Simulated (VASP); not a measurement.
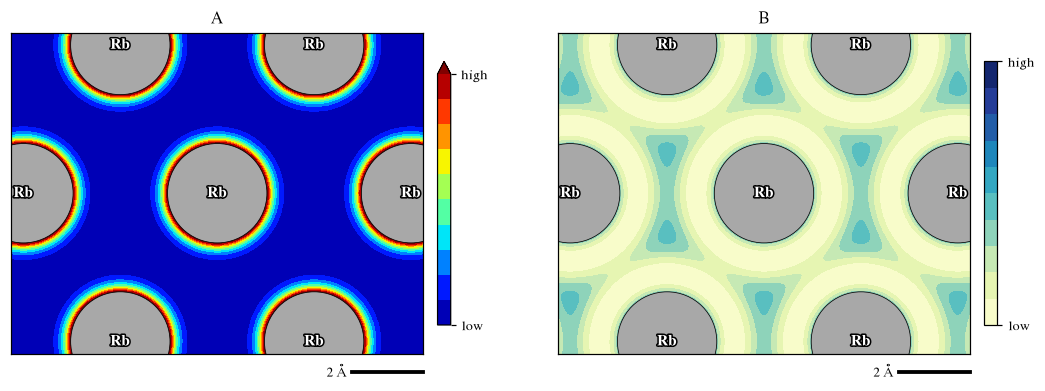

Rb: 2 fields on the (11̄0) plane of the conventional cell, with unlabelled colour scales. Grey discs cover the atomic cores.

Space group I4/mmm; a cell that goes back to a database of computed crystals (as listed there, or changed since), not necessarily the ambient phase.

Method: VASP 6.6.1, Kohn-Sham DFT of a periodic cell, PBE, VASP PAW PBE potentials, recommended.

> Match the panels to the quantities (electron localisation function and valence pseudo-density).

Panel A: valence pseudo-density. Panel B: electron localisation function. From the grid: Rb–Rb (4.99 Å): the density is about 0.01 e/Å³ at the midpoint; the ELF is about 0.20 at the midpoint; no localised pair shows between them.

Timing: the PBE single point behind this needed 26 s of wall time on one MPI rank of Intel Xeon Platinum 8488C (Sapphire Rapids). Launch command: `mpirun -np 1 vasp_std > vasp.out`. The host was shared with other jobs.
